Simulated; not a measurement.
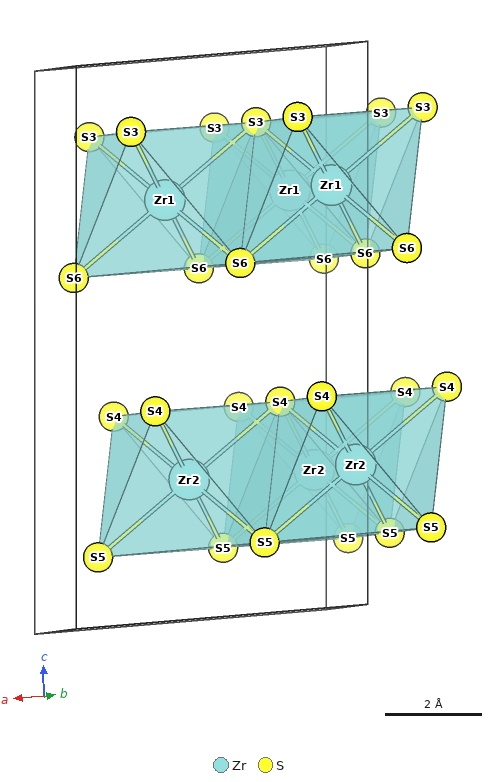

**Figure 1.** The input geometry of the first run (polyhedral view of the cell 2 times as large as that of the calculation, set on its symmetry axes, seen at an oblique angle; polyhedra are completed across the faces of the cell; atoms are numbered from 1 in the order of the input). An atom can appear more than once, as a periodic image.

**Mending a single-point calculation on ZrS$_{2}$**

System: ZrS$_{2}$ (C2/m, 6 atoms in the cell).
Method of the first run: DFT, PBEsol, plane waves, PAW.

The structure derives from an entry of the Crystallography Open Database. Text and figures count atoms from 1; the logs count them from 0 in places.

### Input file, the first run
```yaml
crystal:
  lattice:
    - [-3.6299990406, 0.0, 0.0]
    - [-1.8149995203, -3.1436713848, 0.0]
    - [-0.9076812601, -0.5240500199, 11.7]
  atoms:
    - { symbol: Zr, position: [-0.125025, -0.125025, 0.75] }
    - { symbol: Zr, position: [-0.041675, -0.041675, 0.25] }
    - { symbol: S, position: [0.1875375133, 0.1875375133, 0.8746] }
    - { symbol: S, position: [0.2708875133, 0.2708875133, 0.3746] }
    - { symbol: S, position: [0.6457624867, 0.6457624867, 0.1254] }
    - { symbol: S, position: [0.5624124867, 0.5624124867, 0.6254] }
basis:
  ecutwfc: 420
  ecutrho_ratio: 0
kpoints:
  mp_grid: { grid: [8, 8, 3] }
hamiltonian:
  xc: pbesol
scf:
  occupations: { method: gaussian, width: 0.05 }
  max_iter: 80
output:
  forces: true
  eigenvalues: true
  stress: true
```

Command:
```bash
dft run input.yaml --threads 2 --pin off --max-ram 5120MiB --backend cpu --events-out ev --progress --plain --runs-dir out
```

Hardware: 2 threads of Arm Neoverse V1, 24 GiB of memory available, shared host.

### Output (the first run)
```
Error: invalid value for `basis.ecutrho_ratio`: must be in [1, 1024]; got 0
```

Q: Diagnose this run and give a change of the input that cures it.

A: This input holds a deliberate fault: a density cutoff below the usual four times the waves' (`basis.ecutrho_ratio`). The density grid cannot represent the products of the waves. The program refused the input: “invalid value for `basis.ecutrho_ratio`: must be in [1, 1024]; got 0”

A run of the same system that converges differs from this input as follows (lines with − go, lines with + come):
```diff
-  ecutrho_ratio: 0
-  max_iter: 80
```

### Output, shortened to warnings, some set-up lines, iterations and results (the second run)
```
Basis set: ecut = 420 eV, 2587 PW (Γ), exchange–correlation on 50×50×160 points (8 copies of the dense FFT grid, shifted against one another)
Symmetry: 4 space group operations
k-points: 57 of 192
Initial density: superposition of atomic densities (neutral atoms: chi_scale 0, normalization atom), corrected by the library's trained network
[...]
SCF iter   1: F=—  HF=-11806.297330 eV  |F-HF|=—  |Δ(HF+E_count)|=         —  Δρ=5.29e-3  dr2=8.06e-2  ethr=1.77e-3  ⟨swp⟩=5.9  Hψ=7593  notcnv=0
SCF iter   2: F=—  HF=-11806.281561 eV  |F-HF|=—  |Δ(HF+E_count)|=   1.58e-2  Δρ=1.74e-3  dr2=4.31e-3  ethr=1.68e-4  ⟨swp⟩=2.6  Hψ=2796  notcnv=0  defer=47
SCF iter   3: F=—  HF=-11806.281109 eV  |F-HF|=—  |Δ(HF+E_count)|=   4.52e-4  Δρ=8.29e-4  dr2=9.45e-4  ethr=8.99e-6  ⟨swp⟩=2.1  Hψ=2723  notcnv=0  defer=17
SCF iter   4: F=—  HF=-11806.281094 eV  |F-HF|=—  |Δ(HF+E_count)|=   1.54e-5  Δρ=1.35e-4  dr2=3.46e-5  ethr=1.97e-6  ⟨swp⟩=2.9  Hψ=3285  notcnv=0  defer=17
SCF iter   5: F=—  HF=-11806.281203 eV  |F-HF|=—  |Δ(HF+E_count)|=   1.09e-4  Δρ=5.70e-5  dr2=1.73e-5  ethr=7.21e-8  ⟨swp⟩=2.0  Hψ=2327  notcnv=0  defer=17
SCF iter   6: F=—  HF=-11806.281204 eV  |F-HF|=—  |Δ(HF+E_count)|=   7.24e-7  Δρ=1.87e-5  dr2=8.65e-7  ethr=3.60e-8  ⟨swp⟩=2.0  Hψ=2115  notcnv=0  defer=17
SCF iter   7: F=-11806.281205 eV  HF=-11806.281205 eV  |F-HF|=3.77e-8  |Δ(HF+E_count)|=   8.27e-7  Δρ=4.06e-6  dr2=3.33e-8  ethr=2.08e-10  ⟨swp⟩=8.5  Hψ=6726  notcnv=0
SCF 1 converged in 7 iterations: F = -11806.281205 eV  dr2 = 3.33e-8
SCF converged after 7 iterations
Free energy (F): -11806.281205 eV
Harris-Foulkes:  -11806.281205 eV  (|F-HF|=3.77e-8)
Internal energy: -11806.281205 eV  (E = F + TS)
E sigma→0 (E₀):  -11806.281205 eV
Fermi energy:    7.659064 eV
--- Per-component energies (eV) ---
  E_band       = -320.746552
  E_kinetic    = 1093.397678
  E_local      = -2562.602227  (includes V_loc(G=0)·N_el)
  E_nonlocal   = 273.428129
  E_hartree    = 894.209050
  E_xc         = -707.106251
  E_vxc        = -732.222478  (∫ρ·V_xc dr)
  E_paw        = -8135.462313  (= ΣΔE_a)
  E_vpaw       = -181.167749  (= ΣTr[D̂ρ^β])
  E_aug_tail   = 0.000051  (compensation charges beyond the density's cutoff)
  E_ewald      = -2662.724559
  E_core_change = 0.579238  (= ΣΔE_core)
  E_smearing   = -0.000000  (= −TS)
  E_closure    = -0.000000  (closes the sum)
  Σ components = -11806.281205   (vs F -11806.281205, Δ=0.00e0)
--- Forces (eV/Å), atoms counted from 1 ---
  atom   1  Zr    -0.01157792    -0.00668451    -0.00796184
  atom   2  Zr     0.01157792     0.00668451     0.00796184
  atom   3  S     -0.00850834    -0.00491229    -0.14281041
  atom   4  S     -0.00050748    -0.00029299    -0.07815480
  atom   5  S      0.00850834     0.00491229     0.14281041
  atom   6  S      0.00050748     0.00029299     0.07815480
  max |Σ_I F_I| component: 4.16e-17 eV/Å
--- Stress (GPa, compression-positive) ---
       -0.353783      -0.062212       0.107145
       -0.062212      -0.281947       0.061860
        0.107145       0.061860      -0.101145
  P = ⅓ Tr σ = -0.2456 GPa (-2.456 kbar)
```

### The two runs side by side

| quantity | the first run | the second run |
| --- | --- | --- |
| outcome | refused | converged |
| free energy per atom (eV) | – | −1967.7135 |
| gap on the mesh (eV) | – | 0.60 |
| pressure (GPa) | – | −0.25 |
| volume per atom (Å³) | – | 22.25 |
| largest force (eV/Å) | – | 0.143 |
| SCF iterations | – | 7 |
| irreducible k-points | – | 57 |
| plane waves at Γ | – | 2587 |
